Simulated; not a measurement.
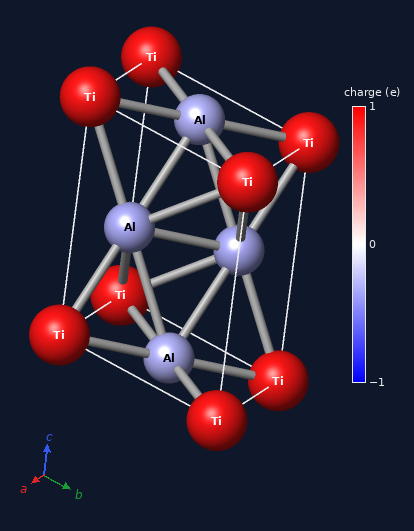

Ball-and-stick drawing of the structure, looking slightly off an axis. One cell (the run's own, in a reduced setting) is framed, with atoms on its boundary repeated. The atoms of this TiAl$_{3}$ cell are coloured by their Bader charge.

Level of theory and settings: DFT r2SCAN, scalar-relativistic, plane waves, PAW, plane waves up to 500 eV, k-points about 0.15 Å⁻¹ apart, Gaussian smearing of 0.1 eV, no spin polarisation.

Give the charges by element.

Answer. Most positive: Ti; most negative: Al. Charges: about Ti +0.9 e; Al -0.3 e.

It goes back to a structure listed in the Materials Project. Earlier steps of the study may have refined or changed the cell and positions. It was the input of a calculation with the program.

Timing: a run of the r2SCAN single point behind this (4 atoms in its input) took 3.2 min of wall time on one thread of Arm Neoverse V1, with a peak memory of 1.4 GiB. The host was shared, so the time is rough. The program was a development build.
